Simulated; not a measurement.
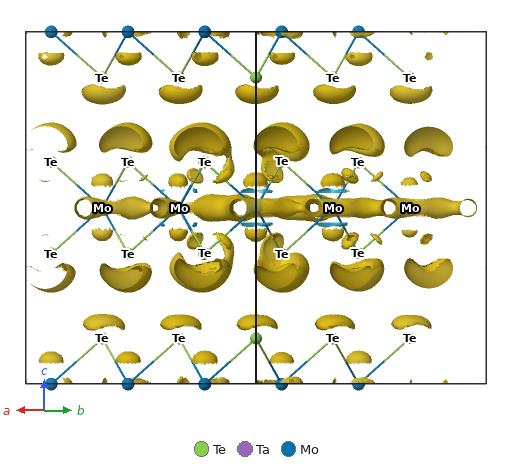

*Ta on a molybdenum site in Te2Mo (54-site supercell, charge −1 at the neutral defect's positions). Change of density from the neutral defect, for each electron added, positive where density is gained: yellow surfaces at +0.0015 and cyan ones at −0.0015 1/Å³, in the supercell (defect at the centre) seen along [110] (the regions close to the nuclei are left out). Cores are masked to 0.9 Å (Te), 1.0 Å (Ta) and 1.0 Å (Mo).*

Host space group P6_3/mmc; k mesh 3×3×1, Gaussian smearing of 0.05 eV; spin-polarised; the charge is compensated by a uniform background, with no correction for the cell's size. The defect started at one place with small seeded moments; other sites and spin states weren't tried.

Method: DFT PBE, scalar-relativistic, plane waves, PAW.

In a PAW calculation such maps are meaningful between the atoms, not at the nuclei.

Where does the charge come from or go?

Answer. The map is the change of the whole density, so it holds the host's screening as well as the carrier: about 15 % of it stands above the even share that like atoms far from the site hold, and about 15 % lies on the seven atoms within 2.8 Å of the site, out of 54. Shares are sums over atomic cells sized by the Bader volumes. Neither charge state keeps a moment in this calculation; in the one with an odd electron count both spins share partly filled bands, which isn't shown to be the ground state. The neutral cell has no gap at its Fermi level: its highest electrons sit in a partly filled band, so moments needn't be whole; PBE's narrow gaps, its spreading of carriers and the small cell can add to this.

Run times: 4 timed runs behind this (inputs of 54 atoms) took 10 s to 5.6 min of wall time each, on 8 threads of Intel Xeon 6975P-C (Granite Rapids). Launch command: `dft run input.yaml --threads 8 --pin off --max-ram 16384MiB --backend cpu --events-out ev --progress --plain --runs-dir out`. The machines were shared, so the times are rough. The program was a development build.
